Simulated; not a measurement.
## LaMg (space group Pmma, No. 51): the states at the Fermi level

Input file:

```yaml
crystal:
  lattice:
    - [5.61547331, 0.0, 0.0]
    - [0.0, 3.80145904, 0.0]
    - [0.0, 0.0, 5.78901109]
  atoms:
    - { symbol: La, position: [0.75, 0.0, 0.79310348] }
    - { symbol: La, position: [0.25, 0.0, 0.20689652] }
    - { symbol: Mg, position: [0.25, 0.5, 0.69324095] }
    - { symbol: Mg, position: [0.75, 0.5, 0.30675905] }
basis:
  ecutwfc: 420
kpoints:
  mp_grid: { grid: [8, 10, 8] }
hamiltonian:
  xc: lda
  pseudopotentials: { kind: paw }
scf:
  occupations: { method: gaussian, width: 0.05 }
output:
  forces: true
  eigenvalues: true
  eigenstates:
    nscf_kmesh: { grid: [18, 24, 16] }
    top_band: c6
    de_dk: true
    localisation: true
  stress: true
checkpoint:
  write: ck
  compress: false
  write_wavefunctions: false
  write_every: 100000
```

Run with:

```sh
dft run input.yaml --threads 1 --pin off --max-ram 3072MiB --backend cpu --events-out ev --progress --plain --runs-dir out
```

Theory: DFT LDA, scalar-relativistic, plane waves, PAW; levels and slopes on a dense k mesh at the converged density. No spin polarisation. The levels come from a k mesh of 18×24×16 points. The geometry was not relaxed. The cell comes from a database of computed structures, not from a measurement.

Part 1: The sheets

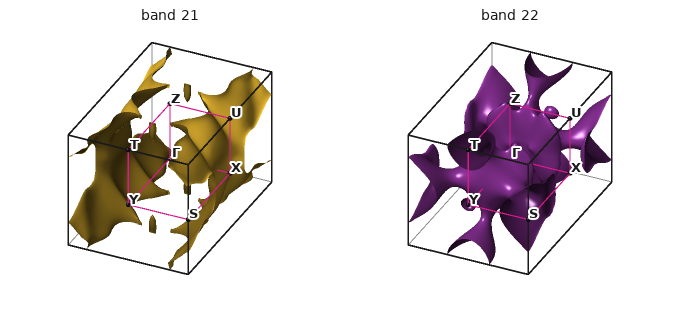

The figure shows the computed Fermi surface of this crystal. Each panel holds one band. The brighter face of a sheet looks towards empty states.

Q: What does each sheet look like, and where are the electron and hole pockets?

A: Two bands cross the Fermi level; this is a three-dimensional metal. One further band (20) only grazes it, and is left out of the picture of the sheets.

Band 21: an open sheet between a filled part that runs through the repeated zones in all directions and an empty one that does so in two and specks under 0.04 % of the zone, which the mesh doesn't resolve and which may come from the interpolation.
Band 22: one electron pocket centred at Y, no more than about three mesh steps wide (0.05 % of the zone), only 50 meV deep and an open sheet between a empty part that runs through the repeated zones in all directions and a filled one that does so in two.
A pocket cut by a face of the zone is counted once with the part on the opposite face.
The shape of the surface of all these bands changes its kind within 0.04 eV of this level, so small parts may appear, vanish, join or separate.

Q: What does the calculation give for N(E_F) and the Drude plasma frequency?

A: The density of states at the Fermi level is 4.1 states/eV per primitive cell. The intraband plasma frequencies along the cartesian axes x, y and z of the cell as given are 3.4, 2.7 and 2.8 eV.

Part 2: Cuts and bands

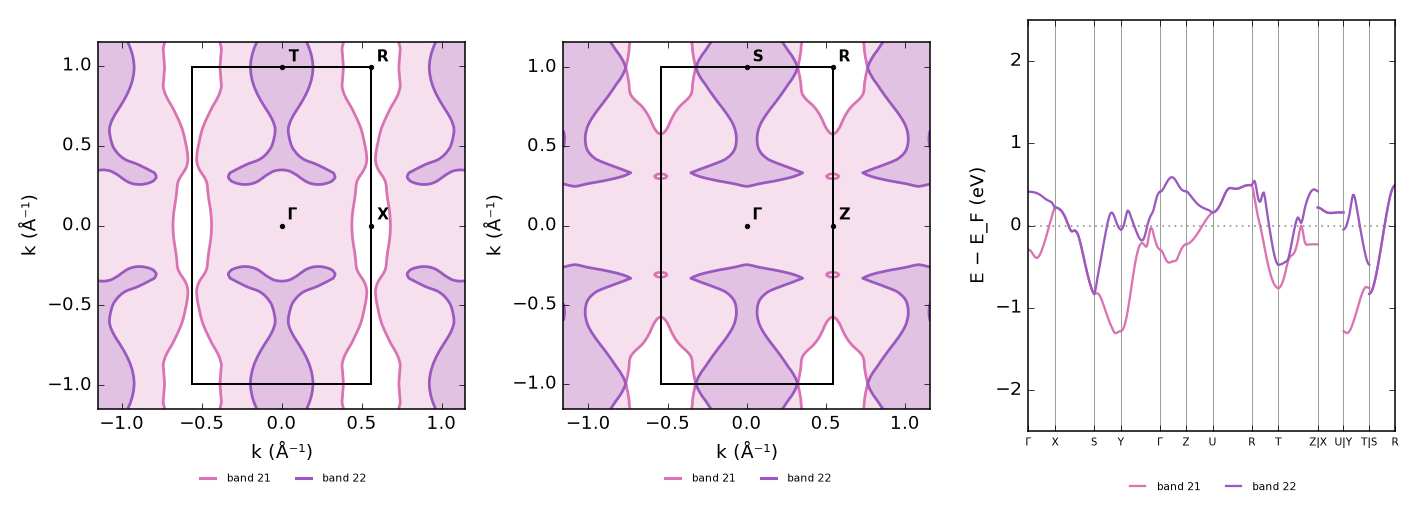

This crystal: cuts through the Fermi surface in the plane through Γ, X and T and the plane through Γ, Z and S, filled states shaded, and the bands that cross the Fermi level.

Q: For each band, read its level at the labelled points (eV from the Fermi level).

A:
```tsv
band	Γ	X	Z	U	Y	S
band 21	−0.29	+0.22	−0.23	+0.16	−1.28	−0.83
band 22	+0.41	+0.22	+0.42	+0.16	−0.05	−0.83
```

Negative values are filled states.

Part 3: Weight on the atoms

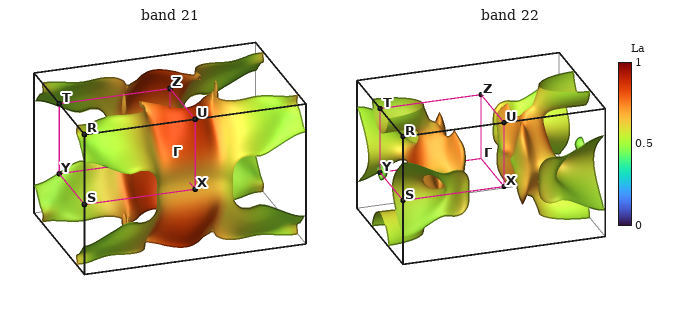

Fermi surface of this crystal, coloured by the weight of the states on La (Voronoi cells).

Q: On which elements do the states at the Fermi level lie?

A: Band 21: La (68 %) and Mg (32 %). Band 22: La (64 %) and Mg (36 %).

Part 4: Speeds

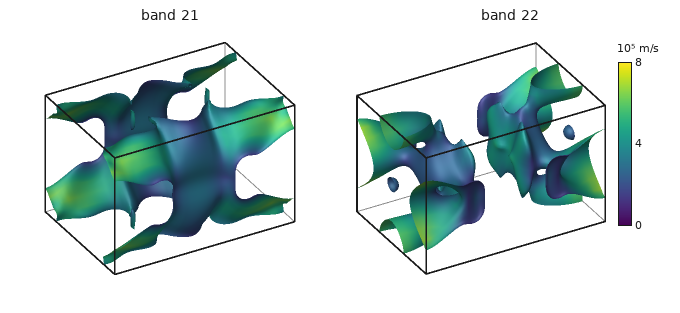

Fermi surface of this crystal, coloured by the Fermi speed.

Q: Give the range and mean of the Fermi speed for each band.

A: Band 21: 2.0 to 6.1 × 10⁵ m/s over most of the sheet, 3.5 × 10⁵ m/s on average over states. Band 22: 1.8 to 5.9 × 10⁵ m/s over most of the sheet, 3.2 × 10⁵ m/s on average over states.

Q: Which of these bands adds most to the density of states at the Fermi level?

A: Band 22, with 2.3 of 4.1 states/eV per cell.

Spin-orbit coupling is left out; with La it can split, shift or remove sheets. A band edge lies within 0.03 eV of the Fermi level, so pockets and density of states there aren't settled. Necks and pockets thinner than about two mesh steps aren't resolved, so separate pockets may in truth be joined.

Time for the whole run: 6.2 min on 1 thread of Arm Neoverse N1, with other jobs on the host, peak memory 1.8 GiB.
